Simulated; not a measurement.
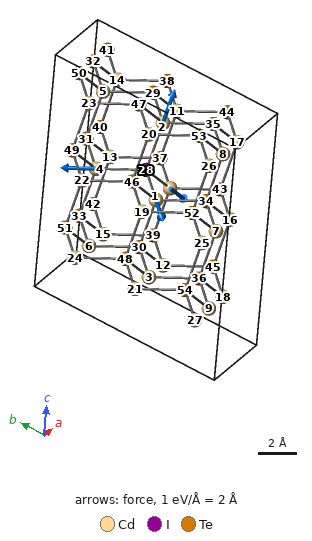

Starting geometry of a defect cell of composition Cd$_{27}$Te$_{26}$I (cell charge +1) with the computed forces as blue arrows. The picture is a ball-and-stick view of the cell of the calculation (origin shifted), seen from a free direction.

Method: DFT, PBE, plane-wave PAW, default files, scalar-relativistic, frozen cores. (plane-wave cutoff 420 eV; k-point mesh 2 × 2 × 2; occupations fermi dirac; smearing width 0.01 eV; no spin polarisation; potentials kind: paw, frozen_core: stored; atoms relaxed in a fixed cell; force threshold 0.02 eV/Å; at most 50 steps)

**Is this structure relaxed? If not, where do the atoms go?**

It isn't relaxed: the largest force vector, on Cd atoms, is 0.97 eV/Å. The final displacements follow the starting forces only in part (cosine between the two patterns 0.83). After 4 geometry steps the energy has fallen by 0.339 eV per cell of the calculation. Largest force component: 0.56 eV/Å at the start, 0.006 eV/Å at the end. The largest moves, 0.18 Å, are those of Cd atoms. By element the largest moves are Cd 0.18 Å, Te 0.04 Å. I stays in place. The cell doesn't change. Near-neighbour distances that change, for instance: Cd–I 2.719 → 2.901 Å, Cd–Te 2.719 → 2.695 Å, Cd–Te 2.719 → 2.729 Å. Among the angles between lasting bonds that change: Cd–Te–Cd 109.5° → 104.7°, I–Cd–Te 109.5° → 105.2°, Te–Cd–Te 109.5° → 113.4°.

Limits of the set-up: the cell is charged, on a uniform background, and energies carry no finite-size correction.

Time and hardware: the run behind this (54 atoms in its input) took 12 min of wall time on 4 threads of Arm Neoverse N1, with a peak memory of 5.9 GiB. Launch command: `dft run input.yaml --threads 4 --pin off --max-ram 8192MiB --backend cpu --events-out ev --progress --plain --runs-dir out`. The host was shared, and the program was a development build.
